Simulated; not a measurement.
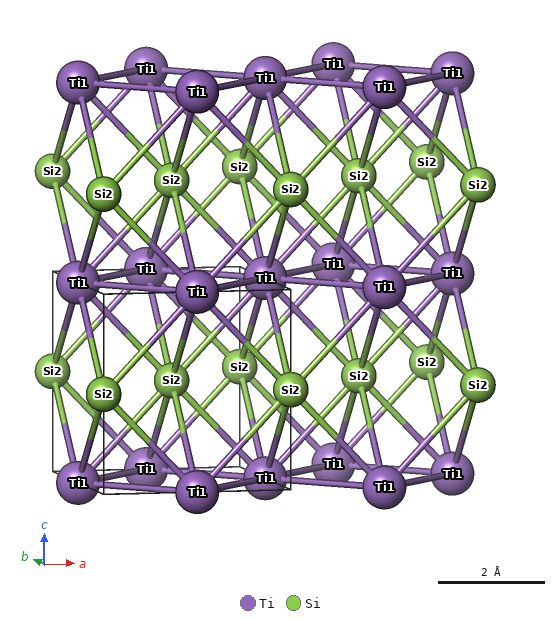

Reference structure: a symmetric starting cell of TiSi. The picture is a ball-and-stick view of the conventional cell (2 times the calculation's cell), repeated 2 × 1 × 2 with one cell outlined, seen slightly off an axis. Lengths and directions refer to the drawn axes.

Level of theory: DFT PBE, scalar-relativistic, plane waves, PAW. Set-up: plane-wave cutoff 420 eV; k-point mesh 16 × 16 × 12; occupations gaussian; smearing width 0.1 eV; no spin polarisation.

The variant: The cell is strained by +8.2 % along a, +2.2 % along c, +2.1 % along b (volume +12.9 %), the atoms keeping their fractional coordinates. No relaxation follows. The starting cell wasn't computed here and needn't be at equilibrium, so the pressure needn't be due to the change alone.

### Predict the response.

Some distances before and after: Si–Ti 2.630 → 2.764 Å, Ti–Ti 2.790 → 2.922 Å, Si–Ti 2.846 → 2.908 Å. The space group stays Cmmm (No. 65). The pressure is −12.9 GPa (not all of it need come from the change, since the unchanged cell can be under pressure at this level too). The principal stresses (compression positive) are −11.0 GPa along b, −12.1 GPa along c, −15.4 GPa along a. All forces vanish by symmetry.

The changed structure in the same view:

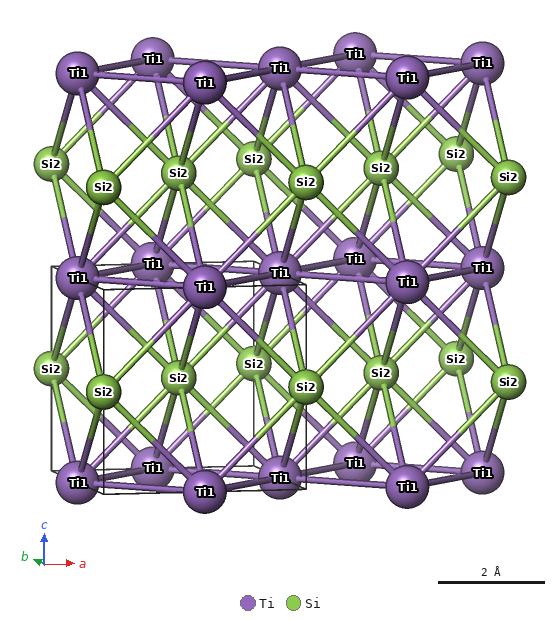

Time and hardware: the PBE single point behind this (2 atoms in its input) took 34 s of wall time on one thread (processor not recorded). Command: `dft run input.yaml --threads 1 --pin off --max-ram 1331MiB --backend cpu --events-out ev --progress --plain --runs-dir out`. The program was a development build.
